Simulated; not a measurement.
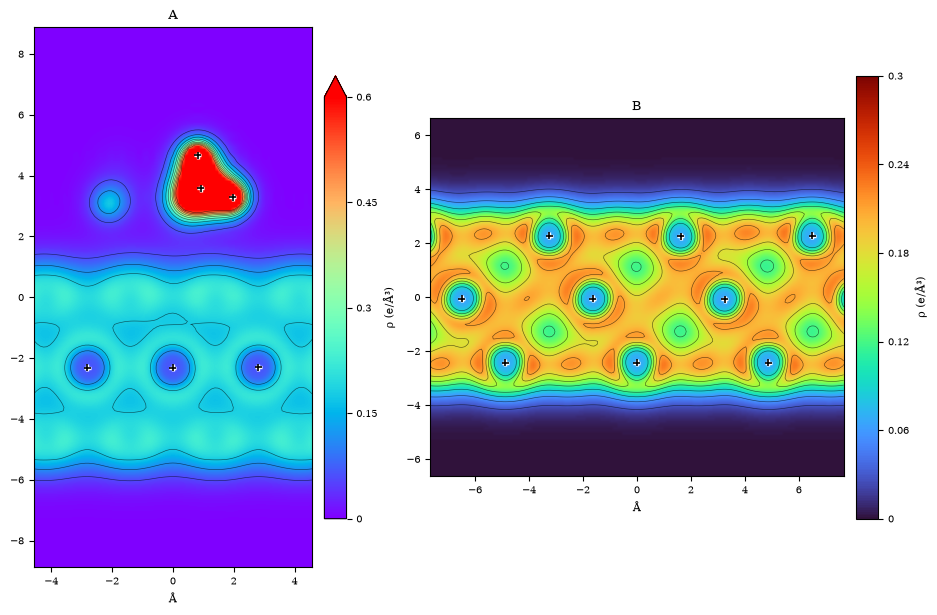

The valence pseudo-density of 2 systems, each on a plane through atoms (crosses mark nuclei in the plane).

All numbers below come from DFT PBE+D3(BJ), scalar-relativistic, plane waves, PAW.

System 1: Al (slab), the (110) plane of the calculation cell, a cut from vacuum to vacuum. Computed without spin polarisation.

System 2: Al27TeH6C2 (slab), the (100) plane of the calculation cell, a cut from vacuum to vacuum. Computed without spin polarisation.

Which map belongs to which system?

Answer. Panel A is system 2, Al27TeH6C2: the plane holds Al, C and H. C–H (1.09 Å): ρ at the midpoint is about 1.9 e/Å³. Panel B is system 1, Al: the plane holds Al. Al–Al (2.85 Å): ρ at the midpoint is about 0.2 e/Å³.

Of two timed runs behind this (PBE+D3(BJ) single point; inputs of 27 to 36 atoms), the shorter took 20 s of wall time and the longer 28 s, on 4 threads of AMD EPYC 7R43 (Zen 3). The hosts were shared, so the times are rough. The program was a development build.
